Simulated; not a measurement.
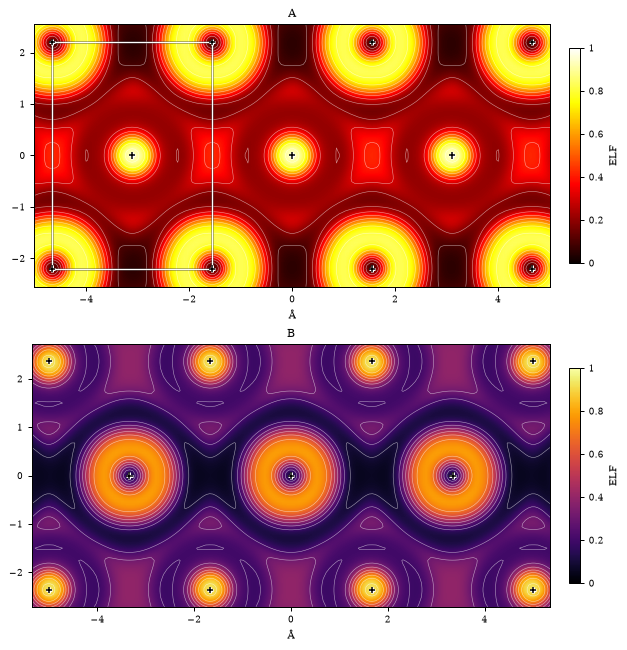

The electron localisation function of 2 systems, each on a plane through atoms (crosses mark nuclei in the plane).

Level of theory: DFT, LDA, PAW with the program's default frozen-core files, scalar-relativistic.

System 1: TmCu, the (011) plane of the conventional cell. Space group Pm-3m; a cell that goes back to a database of computed crystals (as listed there, or changed since), not necessarily the ambient phase; computed without spin polarisation; no Hubbard U on the f states and no spin–orbit coupling.

```
CELL_PARAMETERS angstrom
3.33874 0.00000 0.00000
0.00000 3.33874 0.00000
0.00000 0.00000 3.33874
ATOMIC_POSITIONS crystal
Tm 0.50000 0.50000 0.50000
Cu 0.00000 0.00000 0.00000
```

System 2: GdCu, the (11̄0) plane of the conventional cell. Space group Pm-3m; computed pressure about 23 GPa in this cell; computed without spin polarisation.

```
Gd Cu
1.0
     3.10944    0.00000    0.00000
     0.00000    3.10944    0.00000
     0.00000    0.00000    3.10944
Gd Cu
1 1
Direct
  0.50000 0.50000 0.50000
  0.00000 0.00000 0.00000
```

### Match each panel to its system.

Panel A is system 2, GdCu: the plane holds Gd and Cu. Gd–Cu (2.69 Å): the ELF is about 0.20 at the midpoint (no localised pair shows between them). Panel B is system 1, TmCu: the plane holds Tm and Cu. Tm–Cu (2.89 Å): the ELF is about 0.15 at the midpoint (no localised pair shows between them).

Run times: of two timed runs behind this (inputs of 2 atoms), the shorter took 3 s of wall time and the longer 5.4 s, on one thread of Arm Neoverse V1 or Arm Neoverse V2. Launch command: `dft run input.yaml --threads 1 --pin off --max-ram 3072MiB --backend cpu --events-out ev --progress --plain --runs-dir out`. The hosts were shared, so the times are rough. The program was a development build.
